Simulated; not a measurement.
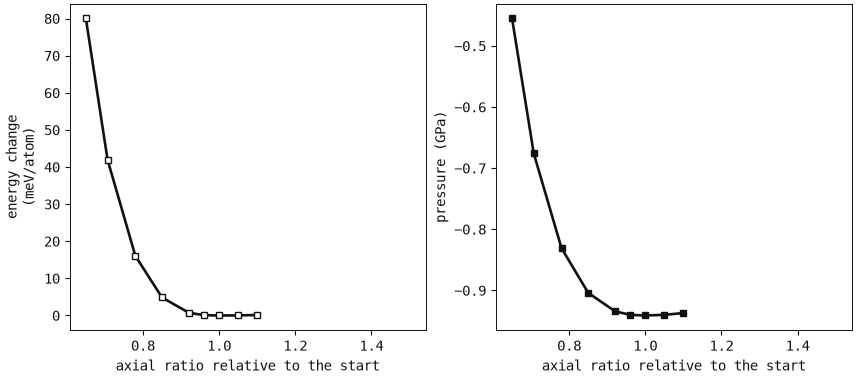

Plotted: energy change and pressure against relative axial ratio for Na, space group Im-3m (No. 229).

Starting cell:
```xyz
1
Lattice="-2.1175 2.1175 2.1175 2.1175 -2.1175 2.1175 2.1175 2.1175 -2.1175" Properties=species:S:1:pos:R:3 pbc="T T T"
Na    0.0000    0.0000    0.0000
```

Computed with an electronic-structure code: deformation of a crystal at fixed volume, lengths along the axis scaled against those across it, fractional coordinates fixed, by plane-wave density functional theory with PAW datasets, free energies less that of the undisturbed cell, pressure positive in compression; scalar-relativistic. Level: LDA, no spin polarisation.

wave cutoff 420 eV; k mesh 18×18×18; occupations Gaussian; smearing width 0.15 eV; k shift (0, 0, 0) (mesh steps); start as given; path tetragonal; axis direction (0, 0, 1) (Cartesian unit vector).

The points at relative axial ratio 1.200, 1.300, 1.414 and 1.500 are left out of the plot. What values does the calculation give there?

```tsv
axial ratio relative to the start	energy change (meV/atom)	pressure (GPa)
1.200	-0.01	-0.930
1.300	-0.47	-0.926
1.414	-0.92	-0.924
1.500	-0.39	-0.924
```

Keep in mind: reference crystal is not relaxed.

Timing: 13 of the runs behind this (LDA single point) took 3.2 to 8.6 s of wall time each (median 7.8 s), on one thread (processor not recorded). Launch command: `dft run input.yaml --threads 1 --pin off --max-ram 1228MiB --backend cpu --events-out ev --progress --plain --runs-dir out`. The program was a development build.
